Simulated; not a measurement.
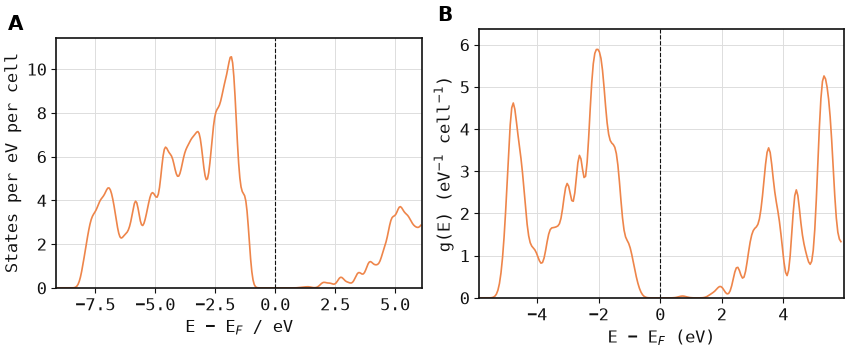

Two computed total densities of states (energies from the Fermi level, put mid-gap where there is a gap; curves built from the levels of the k mesh are broadened by Gaussians of 0.3 to 0.4 eV).

Question: Match each plot to its system.
1. Ga2O3, space group C2/m, 10 atoms in the cell, epitaxial (xy) strain +1.0%; PBE, the program
2. CdSe, space group P6_3mc (No. 186), 4 atoms in the cell, wurtzite type, uniaxial (z) strain +2.0%; HSE06, the program

Answer: A is 1 (Ga2O3: gap 2.2 eV, 10 atoms in the cell); B is 2 (CdSe: gap 1.5 eV, 4 atoms in the cell).

Timing: of two timed runs behind this, the shorter took 10 s of wall time and the longer 91 s, on 2 threads of AMD EPYC 7R13 (Zen 3), plus one NVIDIA H100 GPU for one of the runs. Shared hosts; development build.
